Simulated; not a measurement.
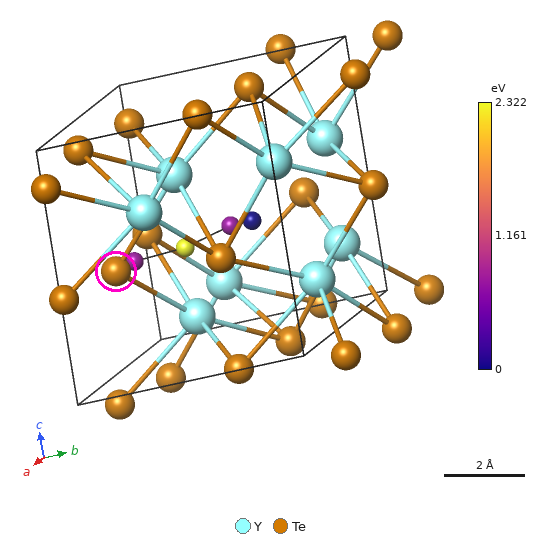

A nudged-elastic-band calculation for a defect cell of composition Y8Te7 with a Te vacancy (15 atoms in the cell). Images are numbered from 0 (start) to 4 (end). The start is drawn whole; smaller spheres mark the moving atoms (Te) in the later images, joined by lines and coloured by the energy of the image relative to the start. Style: ball-and-stick. Shown: the reduced simulation cell (origin moved), slightly off an axis. The moving atom is ringed, with any periodic copies. Lengths and directions refer to the drawn axes. Bonds to atoms that aren't drawn are left out.

Level of theory: DFT, PAW plane waves, PBE. Run with plane-wave cutoff 420 eV; k-point mesh 2 × 2 × 2; Gaussian smearing 0.1 eV; 3 movable images; climbing image; force threshold 0.1 eV/Å; iteration limit 40.

### Describe the path and its energy.

It is a vacancy jump: a nearby atom moves into the empty site and leaves its own site empty. A Te atom travels furthest, 3.77 Å from end to end, along [−1 1 0], on a path that bends up to 0.11 Å away from the straight line. At the highest image its nearest neighbour (Y) is 2.73 Å away, against 3.07 Å at the start, and the surrounding atoms stand up to 0.61 Å off the mean of their end positions. The two ends have the same energy, and the highest point, image 2, lies 2.32 eV above the start. The band converged in 16 iterations. The largest component of the band force went from 5.4 to 0.029 eV/Å. The climbing image converged on the top of the path. Its curvatures weren't checked. The force threshold of 0.1 eV/Å is loose, so the barrier is approximate.

Cost: 7.7 min on 4 threads of Arm Neoverse V2 (shared host), peak memory 2.4 GiB.
